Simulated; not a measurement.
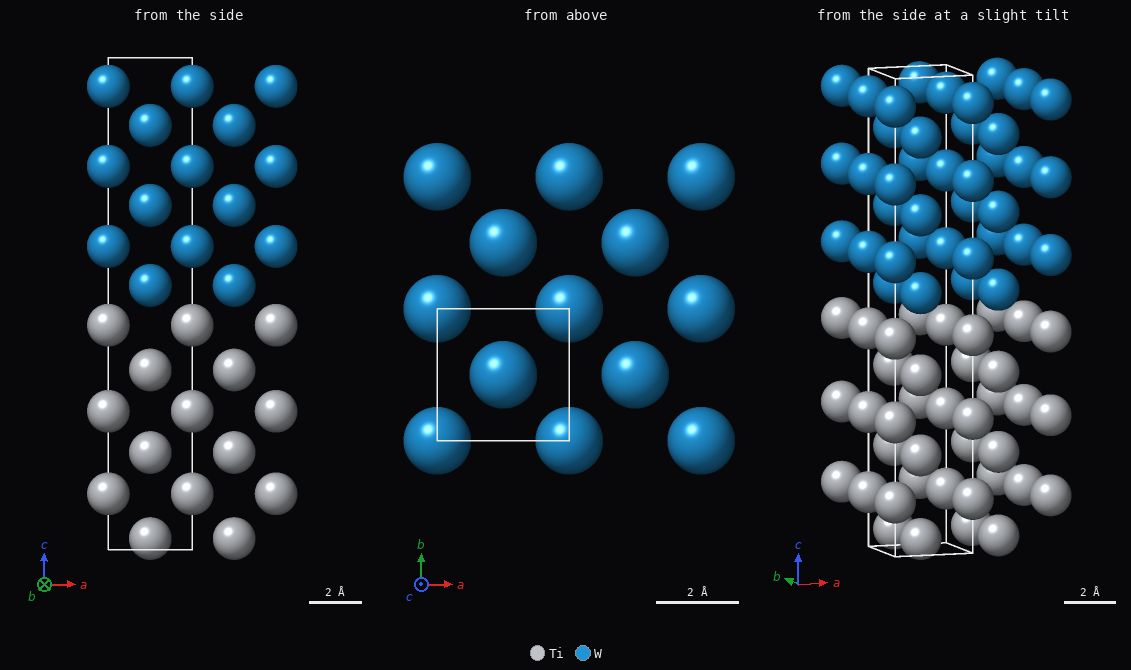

A spheres-only picture of a periodic stack of two materials, seen from the side, from above and from the side at a slight tilt; the box is the simulation cell in a reduced setting, and 2×2 cells are drawn in the plane (a layer on the cell's face shows at both ends).

> Which crystals and which planes make up the interface?

Ti (1 0 0) (Im-3m, 6 atoms) and W (1 0 0) (Im-3m, 6 atoms).

> Give the in-plane cell and the period of the stack.

The in-plane vectors are 3.25 and 3.25 Å long, those of Ti, to which W is strained; the stack repeats after 19.1 Å.

The atoms and the stacking vector were relaxed with DFT r2SCAN, scalar-relativistic, plane waves, PAW, the in-plane cell held. The two parents, named as they started, are listed structures, not always the stable forms, and thin layers can change their stacking on relaxation.

The r2SCAN cell relaxation behind this (12 atoms in its input) took 4.6 min on 4 threads of Arm Neoverse V2, with a peak memory of 2.1 GiB. The host was shared with other jobs. The program was a development build.
